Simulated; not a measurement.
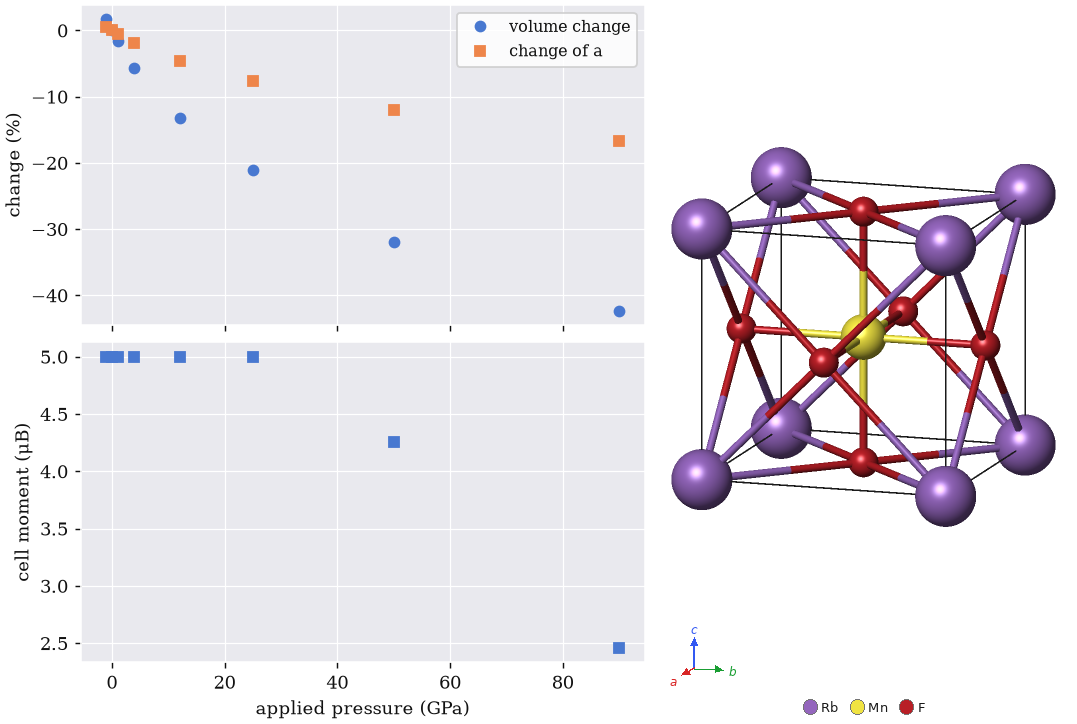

Calculation: volume, enthalpy and cell of a crystal along a series of hydrostatic pressures at zero temperature, keeping its symmetry; changes are against the given cell; the k mesh follows the cell and the gap; plane waves with PAW datasets, Γ-centred k mesh. Level: PBE, collinear spin. The state reached is ferromagnetic.

wave cutoff 420 eV; occupations Gaussian; k mesh at zero pressure 6×6×6; smearing width at zero pressure 0.02 eV.

Cell as given: a = 4.301 Å, b = 4.301 Å, c = 4.301 Å, α = 90.00°, β = 90.00°, γ = 90.00°; 5 atoms.

Caption: Volume change, change of a and cell moment against applied pressure for RbMnF₃, space group Pm-3m (No. 221). The conventional cell is drawn beside the plot.

The change of b equals the change of a; the change of c equals the change of a.

The volume change falls from 1.66 % at applied pressure −1 GPa to −42.29 % at 90 GPa. The change of a falls from 0.55 % at applied pressure −1 GPa to −16.74 % at 90 GPa. The cell moment falls from 5.00 μB at applied pressure −1 GPa to 2.46 μB at 90 GPa.

Caveats: a crossing between the sampled k points may be missed; another magnetic order may lie lower; cell relax basis refresh; far from the equilibrium volume; narrow smearing for a metal.

Cost: 8 timed runs behind this (inputs of 5 atoms) needed 22 s to 2 min of wall time each (median 33 s), on one thread of Intel Xeon Platinum 8259CL (Skylake/Cascade Lake). Of these: PBE cell relaxation, 65 s. Launch command: `dft run input.yaml --threads 1 --pin off --max-ram 2560MiB --backend cpu --events-out ev --progress --plain --runs-dir out`. The hosts were shared, so the times are rough. The program was a development build.
